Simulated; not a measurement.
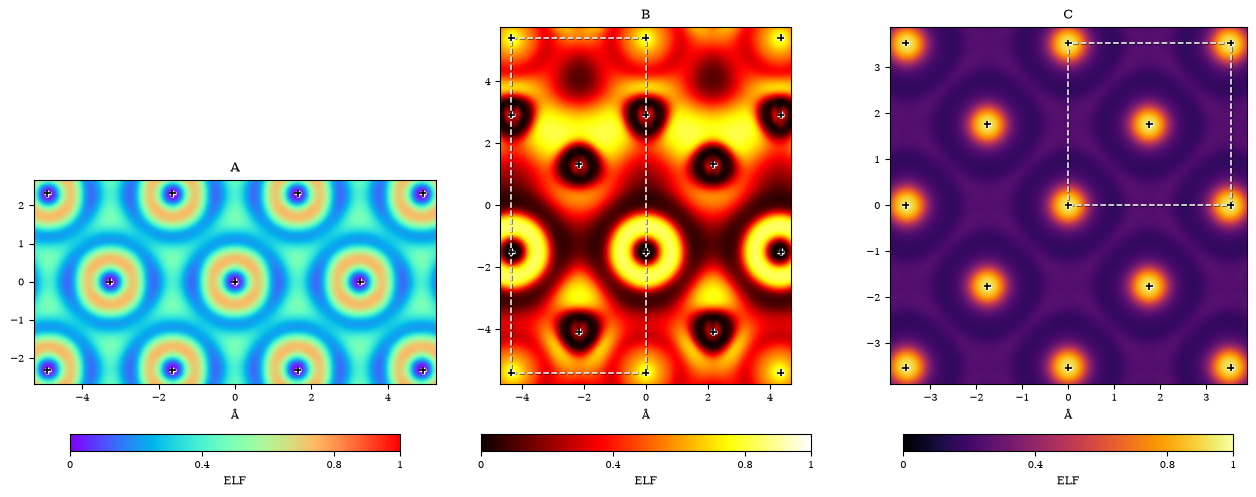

The ELF of 3 systems, each on a plane through atoms (crosses mark nuclei in the plane).

All numbers below come from Kohn-Sham DFT of a periodic cell, PBEsol, built-in PAW.

System 1: LaAl3Au, the (100) plane of the conventional cell. Space group I4mm; a cell that goes back to a database of computed crystals (as listed there, or changed since), not necessarily the ambient phase.

```
Au La Al
1.0
     4.34727    0.00000    0.00000
     0.00000    4.34727    0.00000
     0.00000    0.00000   10.82007
Au La Al
2 2 6
Direct
  0.00000 0.00000 0.62804
  0.50000 0.50000 0.12804
  0.00000 0.00000 0.98946
  0.50000 0.50000 0.48946
  0.00000 0.50000 0.25000
  0.50000 0.00000 0.75000
  0.50000 0.00000 0.25000
  0.00000 0.50000 0.75000
  0.00000 0.00000 0.39851
  0.50000 0.50000 0.89851
```

System 2: Cu, the (010) plane of the conventional cell. Space group Fm-3m; computed pressure about 5 GPa in this cell.

System 3: Ta, the (011) plane of the conventional cell. Space group Im-3m.

```yaml
crystal:
  lattice:
    - [3.27921, 0.00000, 0.00000]
    - [0.00000, 3.27921, 0.00000]
    - [0.00000, 0.00000, 3.27921]
  atoms:
    - { symbol: Ta, position: [0.00000, 0.00000, 0.00000] }
    - { symbol: Ta, position: [0.50000, 0.50000, 0.50000] }
```

### Which map belongs to which system?

Panel A is system 3, Ta: the plane holds Ta. Ta–Ta (2.84 Å): the ELF is about 0.30 at the midpoint (no shared electron pair shows on this line). Panel B is system 1, LaAl3Au: the plane holds Au, La and Al. Al–Au (2.48 Å): the ELF is about 0.45 at the midpoint. Panel C is system 2, Cu: the plane holds Cu. Cu–Cu (2.50 Å): the ELF is about 0.20 at the midpoint: no localised pair shows between them.

Time and hardware: 3 timed runs behind this (PBEsol cell relaxation) took 2 s to 1.7 min of wall time each, on 2 threads of Arm Neoverse V1 or Arm Neoverse V2. Launch command: `dft run input.yaml --threads 2 --pin off --max-ram 5632MiB --backend cpu --events-out ev --progress --plain --runs-dir out`. The hosts were shared, and the program was a development build.
